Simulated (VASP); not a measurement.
# Run report: Cu₃Pd, geometry relaxation (part 1 of 2)

The run: geometry relaxation of Cu₃Pd (Pm-3m, 4 atoms in the cell). Method and program: Kohn-Sham DFT of a periodic cell, r2SCAN, VASP PAW PBE potentials, recommended, no spin polarisation (VASP 6.6.1).

The structure derives from an entry of the Crystallography Open Database.

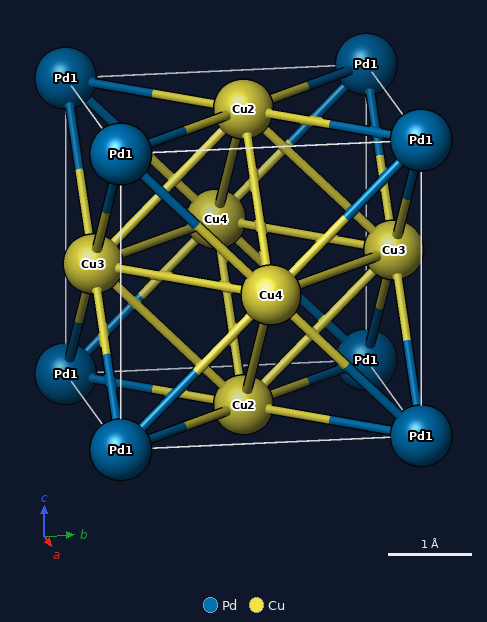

The starting structure (ball-and-stick view of the cell of the calculation, seen slightly off an axis; atoms are numbered from 1 in the order of the input). Near neighbours in the crystal (not all of them lie inside the picture): Pd has 12 Cu at 2.61 Å; Cu has 8 Cu at 2.61 Å and 4 Pd at 2.61 Å.

## Key numbers

| quantity | value |
| --- | --- |
| outcome | converged |
| space group (tolerance 0.01 Å) | Pm-3m (221) |
| electrons treated | 43 |
| free energy | −55.8635 eV |
| Fermi energy | 8.048 eV |
| gap on the k-point mesh | none (metallic) |
| pressure | −0.03 GPa |
| final volume | 49.73 Å³ |
| largest force (length of the vector) at the end | under 0.001 eV/Å |
| final cell | a = 3.677 Å, b = 3.677 Å, c = 3.677 Å, α = 90.00°, β = 90.00°, γ = 90.00° |
| hardware | 2 threads of Intel Xeon (Sapphire Rapids), 64 GiB of memory available, shared host |

## INCAR
```
PREC     = Accurate       # precision mode
ENCUT    = 600            # plane-wave cutoff, eV
EDIFF    = 1E-6           # SCF threshold, eV
ISMEAR   = -1             # smearing method
SIGMA    = 0.05           # smearing width, eV
LREAL    = F              # projectors in reciprocal space
LASPH    = T              # aspherical terms in the spheres
NELM     = 60             # most SCF steps
ALGO     = Normal         # electronic algorithm
ISIF     = 3              # what is computed and relaxed
LWAVE    = F              # write WAVECAR
LCHARG   = F              # write CHGCAR
METAGGA  = R2SCAN         # meta-GGA
LMIXTAU  = T            
IBRION   = 2              # ionic algorithm
NSW      = 40             # ionic steps
EDIFFG   = -0.005         # ionic threshold
KPAR     = 2
```

## KPOINTS
```
Automatic mesh
0
Gamma
  6 6 6
```

## POSCAR
```
Cu3Pd
1.0
    3.6900000000      0.0000000000      0.0000000000
    0.0000000000      3.6900000000      0.0000000000
    0.0000000000      0.0000000000      3.6900000000
Pd Cu
1 3
Direct
    0.0000000000      0.0000000000      0.0000000000
    0.5000000000      0.5000000000      0.0000000000
    0.5000000000      0.0000000000      0.5000000000
    0.0000000000      0.5000000000      0.5000000000
```

Launched with:
```bash
cat potpaw_PBE.64/Pd/POTCAR potpaw_PBE.64/Cu/POTCAR > POTCAR
mpirun -np 2 vasp_std > vasp.out
```

## OSZICAR
```
N       E                     dE             d eps       ncg     rms          rms(c)
DAV:   1     0.319251962573E+03    0.31925E+03   -0.22266E+04  1048   0.317E+03
DAV:   2    -0.306206986312E+02   -0.34987E+03   -0.34317E+03  1000   0.486E+02
DAV:   3    -0.653899262477E+02   -0.34769E+02   -0.33418E+02  1300   0.195E+02
DAV:   4    -0.666287821951E+02   -0.12389E+01   -0.12316E+01  1378   0.400E+01
DAV:   5    -0.666584844466E+02   -0.29702E-01   -0.29676E-01  1526   0.465E+00    0.173E+01
DAV:   6    -0.593567614808E+02    0.73017E+01   -0.66662E+01  1115   0.214E+02    0.125E+01
DAV:   7    -0.559932959381E+02    0.33635E+01   -0.20108E+01  1273   0.114E+02    0.344E+00
DAV:   8    -0.558756550571E+02    0.11764E+00   -0.98374E-01  1293   0.120E+01    0.172E+00
DAV:   9    -0.558731582967E+02    0.24968E-02   -0.31275E-01  1252   0.745E+00    0.111E+00
DAV:  10    -0.558603728723E+02    0.12785E-01   -0.65762E-02  1259   0.335E+00    0.441E-01
DAV:  11    -0.558574246634E+02    0.29482E-02   -0.20405E-02  1357   0.380E+00    0.112E-01
DAV:  12    -0.558610329709E+02   -0.36083E-02   -0.85636E-03  1376   0.115E+00    0.202E-01
DAV:  13    -0.558607322965E+02    0.30067E-03   -0.26941E-03  1284   0.151E+00    0.311E-02
DAV:  14    -0.558607625782E+02   -0.30282E-04   -0.31667E-04  1257   0.201E-01    0.890E-03
DAV:  15    -0.558607617312E+02    0.84700E-06   -0.20581E-05  1282   0.588E-02    0.330E-03
DAV:  16    -0.558607681042E+02   -0.63730E-05   -0.49879E-06  1138   0.348E-02    0.283E-03
DAV:  17    -0.558607693918E+02   -0.12876E-05   -0.89395E-07   564   0.117E-02    0.106E-03
DAV:  18    -0.558607696145E+02   -0.22268E-06   -0.34992E-07   555   0.891E-03
   1 F= -.55860770E+02 E0= -.55853471E+02  d E =-.558608E+02
       N       E                     dE             d eps       ncg     rms          rms(c)
DAV:   1    -0.561705152946E+02   -0.30975E+00   -0.48853E+00  1053   0.455E+01    0.455E+00
DAV:   2    -0.559635491922E+02    0.20697E+00   -0.27535E+00  1109   0.440E+01    0.209E+00
DAV:   3    -0.558786802688E+02    0.84869E-01   -0.77697E-01  1274   0.287E+01    0.116E+00
DAV:   4    -0.558649526316E+02    0.13728E-01   -0.39343E-02  1552   0.564E+00    0.561E-01
DAV:   5    -0.558613686619E+02    0.35840E-02   -0.13982E-02  1683   0.315E+00    0.170E-01
DAV:   6    -0.558615080123E+02   -0.13935E-03   -0.30348E-03  1509   0.122E+00    0.613E-02
DAV:   7    -0.558614845718E+02    0.23440E-04   -0.24326E-04  1446   0.177E-01    0.328E-02
DAV:   8    -0.558615016782E+02   -0.17106E-04   -0.85991E-05  1473   0.202E-01    0.433E-03
DAV:   9    -0.558615031422E+02   -0.14640E-05   -0.83565E-06  1298   0.470E-02    0.486E-03
DAV:  10    -0.558615020809E+02    0.10613E-05   -0.23860E-06   947   0.361E-02    0.916E-04
DAV:  11    -0.558615031825E+02   -0.11016E-05   -0.80694E-07   637   0.979E-03    0.616E-04
DAV:  12    -0.558615032171E+02   -0.34569E-07   -0.10623E-07   525   0.618E-03
   2 F= -.55861503E+02 E0= -.55854648E+02  d E =-.733603E-03
       N       E                     dE             d eps       ncg     rms          rms(c)
DAV:   1    -0.559305233321E+02   -0.69020E-01   -0.10661E+00  1060   0.217E+01    0.210E+00
DAV:   2    -0.558860944768E+02    0.44429E-01   -0.58312E-01  1117   0.204E+01    0.966E-01
DAV:   3    -0.558675205124E+02    0.18574E-01   -0.16108E-01  1175   0.130E+01    0.555E-01
DAV:   4    -0.558644499401E+02    0.30706E-02   -0.88999E-03  1503   0.270E+00    0.279E-01
DAV:   5    -0.558634293316E+02    0.10206E-02   -0.29396E-03  1656   0.149E+00    0.719E-02
DAV:   6    -0.558634365371E+02   -0.72055E-05   -0.72565E-04  1515   0.582E-01    0.231E-02
DAV:   7    -0.558634511683E+02   -0.14631E-04   -0.63427E-05  1240   0.700E-02    0.147E-02
DAV:   8    -0.558634632923E+02   -0.12124E-04   -0.22216E-05  1395   0.824E-02    0.240E-03
DAV:   9    -0.558634651699E+02   -0.18776E-05   -0.22378E-06   851   0.154E-02    0.155E-03
DAV:  10    -0.558634651628E+02    0.70995E-08   -0.21612E-07   515   0.914E-03
   3 F= -.55863465E+02 E0= -.55856398E+02  d E =-.269555E-02
```

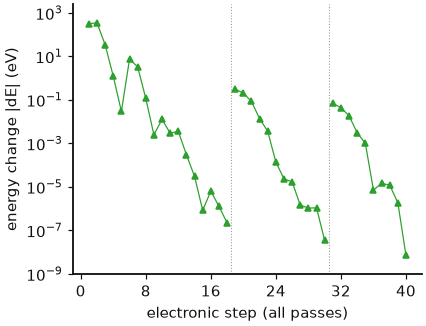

Convergence of the self-consistent field: energy change |dE| against the electronic step. Each stretch between dotted lines is the SCF of one geometry step of a relaxation. The 3 ionic steps take 10 to 18 electronic steps each. The density is held fixed in the first few steps, and dE rises again when its update begins.

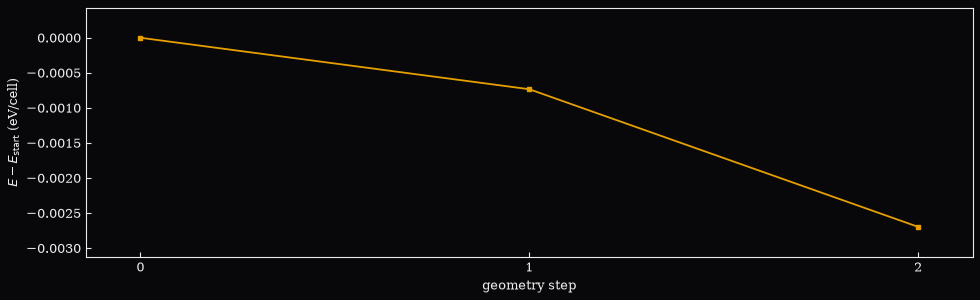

Progress of the relaxation, step by step (steps are counted from 0). The atoms keep their places relative to the cell (all moves are under 0.005 Å). Cell: a = b = c 3.690 → 3.677 Å (−0.3 %). Volume −1.0 %. Distances before and after: Pd1–Cu2 2.609 → 2.600 Å, Cu2–Cu3 2.609 → 2.600 Å. The space group stays Pm-3m (No. 221). Over 2 geometry steps the energy falls by 2.7 meV per cell of the calculation. All forces vanish by symmetry, so only the cell relaxes. (Atoms are counted from 1 in the order of the input.)

## Parts of OUTCAR
```
PREC = Accurate
   ENCUT = 600
   EDIFF = 1E-6
   ISMEAR = -1
   LREAL = F
   LASPH = T
   NELM = 60
   ISIF = 3
   METAGGA = R2SCAN
   IBRION = 2
   NSW = 40
   EDIFFG = -0.005

 ion  position               nearest neighbor table
   1  0.000  0.000  0.000-   2 2.61   3 2.61   4 2.61   3 2.61   4 2.61   2 2.61   4 2.61   4 2.61
                             2 2.61   3 2.61   3 2.61   2 2.61
   2  0.500  0.500  0.000-   1 2.61   3 2.61   4 2.61   3 2.61   4 2.61   1 2.61   3 2.61   3 2.61
                             1 2.61   4 2.61   4 2.61   1 2.61
   3  0.500  0.000  0.500-   1 2.61   2 2.61   4 2.61   1 2.61   2 2.61   2 2.61   4 2.61   2 2.61
                             1 2.61   4 2.61   1 2.61   4 2.61
   4  0.000  0.500  0.500-   1 2.61   2 2.61   3 2.61   1 2.61   2 2.61   1 2.61   3 2.61   1 2.61
                             2 2.61   3 2.61   2 2.61   3 2.61

  LATTYP: Found a simple cubic cell.
 ALAT       =     3.6900000000

  Lattice vectors:

 A1 = (   3.6900000000,   0.0000000000,   0.0000000000)
 A2 = (   0.0000000000,   3.6900000000,   0.0000000000)
 A3 = (   0.0000000000,   0.0000000000,   3.6900000000)

Analysis of symmetry for initial positions (statically):
=====================================================================
 Subroutine PRICEL returns:
 Original cell was already a primitive cell.

 Routine SETGRP: Setting up the symmetry group for a
 simple cubic supercell.

 Subroutine GETGRP returns: Found 48 space group operations
 (whereof 48 operations were pure point group operations)
 out of a pool of 48 trial point group operations.

The static configuration has the point symmetry O_h .

Analysis of symmetry for dynamics (positions and initial velocities):
=====================================================================
 Subroutine PRICEL returns:
 Original cell was already a primitive cell.

 Routine SETGRP: Setting up the symmetry group for a
 simple cubic supercell.

 Subroutine GETGRP returns: Found 48 space group operations
 (whereof 48 operations were pure point group operations)
 out of a pool of 48 trial point group operations.

The dynamic configuration has the point symmetry O_h .

 Subroutine INISYM returns: Found 48 space group operations
 (whereof 48 operations are pure point group operations),
 and found     1 'primitive' translations

----------------------------------------------------------------------------------------

                                     Primitive cell

  volume of cell :      50.2434

  direct lattice vectors                    reciprocal lattice vectors
     3.690000000  0.000000000  0.000000000     0.271002710  0.000000000  0.000000000
     0.000000000  3.690000000  0.000000000     0.000000000  0.271002710  0.000000000
     0.000000000  0.000000000  3.690000000     0.000000000  0.000000000  0.271002710

  length of vectors
     3.690000000  3.690000000  3.690000000     0.271002710  0.271002710  0.271002710

  position of ions in fractional coordinates (direct lattice)
     0.000000000  0.000000000  0.000000000
     0.500000000  0.500000000  0.000000000
     0.500000000  0.000000000  0.500000000
     0.000000000  0.500000000  0.500000000

  ion indices of the primitive-cell ions
   primitive index   ion index
                 1           1
                 2           2
                 3           3
                 4           4

----------------------------------------------------------------------------------------

 KPOINTS: Automatic mesh

Automatic generation of k-mesh.
 Grid dimensions read from file:
 generate k-points for:    6    6    6

 Generating k-lattice:

  Cartesian coordinates                     Fractional coordinates (reciprocal lattice)
     0.045167118  0.000000000  0.000000000     0.166666667  0.000000000  0.000000000
     0.000000000  0.045167118  0.000000000     0.000000000  0.166666667  0.000000000
     0.000000000  0.000000000  0.045167118     0.000000000  0.000000000  0.166666667

  Length of vectors
     0.045167118  0.045167118  0.045167118

  Shift w.r.t. Gamma in fractional coordinates (k-lattice)
     0.000000000  0.000000000  0.000000000

 Subroutine IBZKPT returns following result:
 ===========================================

 Found     20 irreducible k-points:

 Following reciprocal coordinates:
            Coordinates               Weight
  0.000000  0.000000  0.000000      1.000000
  0.166667  0.000000  0.000000      6.000000
  0.333333  0.000000  0.000000      6.000000
  0.500000  0.000000  0.000000      3.000000
  0.166667  0.166667  0.000000     12.000000
  0.333333  0.166667  0.000000     24.000000
  0.500000  0.166667  0.000000     12.000000
  0.333333  0.333333  0.000000     12.000000
  0.500000  0.333333  0.000000     12.000000
  0.500000  0.500000  0.000000      3.000000
  0.166667  0.166667  0.166667      8.000000
  0.333333  0.166667  0.166667     24.000000
  0.500000  0.166667  0.166667     12.000000
  0.333333  0.333333  0.166667     24.000000
  0.500000  0.333333  0.166667     24.000000
  0.500000  0.500000  0.166667      6.000000
  0.333333  0.333333  0.333333      8.000000
  0.500000  0.333333  0.333333     12.000000
  0.500000  0.500000  0.333333      6.000000
  0.500000  0.500000  0.500000      1.000000
   k-points           NKPTS =     20   k-points in BZ     NKDIM =     20   number of bands    NBANDS=     25
   number of dos      NEDOS =    301   number of ions     NIONS =      4
   total plane-waves  NPLWV =  27000
   dimension x,y,z NGX =    30 NGY =   30 NGZ =   30
   dimension x,y,z NGXF=    60 NGYF=   60 NGZF=   60
   ions per type =               1   3
   NGX,Y,Z   is equivalent  to a cutoff of  13.52, 13.52, 13.52 a.u.
   NGXF,Y,Z  is equivalent  to a cutoff of  27.03, 27.03, 27.03 a.u.
 SYSTEM =  unknown system
   PREC   = accura    normal or accurate (medium, high low for compatibility)
   ISTART =      0    job   : 0-new  1-cont  2-samecut
   ICHARG =      2    charge: 1-file 2-atom 10-const
   ISPIN  =      1    spin polarized calculation?
   LNONCOLLINEAR =      F non collinear calculations
   LSORBIT =      F    spin-orbit coupling
   LASPH  =      T    aspherical Exc in radial PAW
   ENCUT  =  600.0 eV  44.10 Ry    6.64 a.u.   7.37  7.37  7.37*2*pi/ulx,y,z
   NELM   =     60;   NELMIN=  2; NELMDL= -5     # of ELM steps
   EDIFF  = 0.1E-05   stopping-criterion for ELM
   LREAL  =      F    real-space projection
   EDIFFG = -.5E-02   stopping-criterion for IOM
   NSW    =     40    number of steps for IOM
   IBRION =      2    ionic relax: 0-MD 1-quasi-New 2-CG
   NFREE  =      1    steps in history (QN), initial steepest desc. (CG)
   ISIF   =      3    stress and relaxation
   ISYM   =      2    0-nonsym 1-usesym 2-fastsym
   POTIM  = 0.5000    time-step for ionic-motion
   TEBEG  =    0.0;   TEEND  =   0.0 temperature during run
   PSTRESS=    0.0 pullay stress
   NELECT =      43.0000    total number of electrons
   NUPDOWN=      -1.0000    fix difference up-down
   EMIN   =  10.00;   EMAX   =-10.00  energy-range for DOS
   EFERMI =   0.00;   METHOD = LEGACY
   ISMEAR =    -1;   SIGMA  =   0.05  broadening in eV -4-tet -1-fermi 0-gaus
   EFERMI_NEDOS =   21; number of points for ismear=-14 and -15
   IALGO  =     38    algorithm
   IMIX   =      4    mixing-type and parameters
     AMIX     =   0.40;   BMIX     =  1.00
     AMIX_MAG =   1.60;   BMIX_MAG =  1.00
  volume/ion in A,a.u.               =      12.56        84.76
  Fermi-wavevector in a.u.,A,eV,Ry     =   1.554311  2.937222 32.870084  2.415883
  Thomas-Fermi vector in A             =   2.658416
   LORBIT       =      0    0 simple, 1 ext, 2 COOP (PROOUT), +10 PAW based schemes
   METAGGA = R2SCAN    functional components
   LHFCALC =     F    Hartree Fock is set to
   AEXX    =    0.0000 exact exchange contribution
   IVDW    =     0    specifies the selected vdW correction
   LEPSILON=     F    determine dielectric tensor
   LRPA    =     F    only Hartree local field effects (RPA)
 conjugate gradient relaxation of ions
 non-spin polarized calculation
  energy-cutoff  :      600.00
  volume of cell :       50.24
 maximum number of plane-waves:      1743
 NGX is ok and might be reduce to    30
   NGX = 15   NGY = 15   NGZ = 15
```
